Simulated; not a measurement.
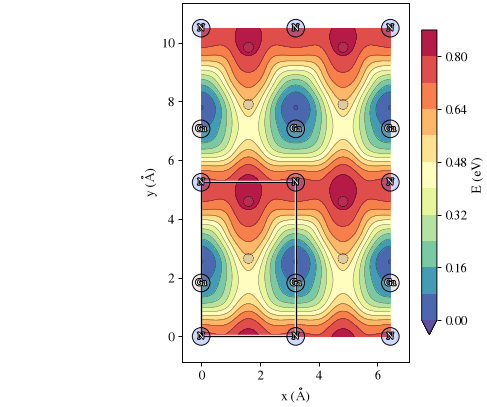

Energy landscape of Cl on a GaN(100) slab cut from the P6_3mc phase, its upper half relaxed before the scan (8 atoms of substrate and one adsorbate in a 1 × 1 cell). Cl is moved over the surface cell; relaxed at each place: the height of the adsorbate's atoms; substrate rigid; the origin of the map has the adsorbate above N8. Places are given modulo a cell vector. The map is drawn in real space over the plane of the surface. The grid has 6 × 6 points; 24 points were computed and 12 follow by symmetry. All energies are given in eV relative to the lowest grid point. With one adsorbate in each 1 × 1 cell, its nearest image is 3.2 Å away, so neighbouring adsorbates interact. The calculation used DFT PBE, scalar-relativistic, plane waves, PAW. Settings: cutoff 420 eV, k-mesh 8×5×1, gaussian smearing 0.05 eV, spin-polarised.

The picture shows filled contours, labelled circles for the atoms of the top layer and small ones for the second layer, the outline of one cell of the 2 × 2 shown. Between grid points the surface is interpolated. 

### Describe this landscape.

The lowest grid point is at (0/6, 3/6) of the cell vectors [nearest 1 Ga at 2.37 Å]. No other kind of well shows on this grid. The highest grid point, the trough between two rows of top atoms, over a third-layer N atom, (3/6, 0/6) of the cell vectors, lies 0.83 eV above the lowest. On the interpolated surface the easiest way out of the lowest well to its copy in the next cell or period passes a barrier of about 0.46 eV. At the lowest point the adsorbate has 1 Ga at 2.37 Å as nearest neighbours, at the highest 2 N at 2.95 Å. Its relaxed height above the top atom is 2.02 Å at the lowest and 2.48 Å at the highest point.

Each point was launched as `dft run input.yaml --threads 4 --pin off --max-ram 12288MiB --backend cpu --events-out ev --progress --plain --runs-dir out`. Time for the 24 points that were run: 42 min on 4 threads of Arm Neoverse V1 (shared host).

PAW datasets: the set soft_1.
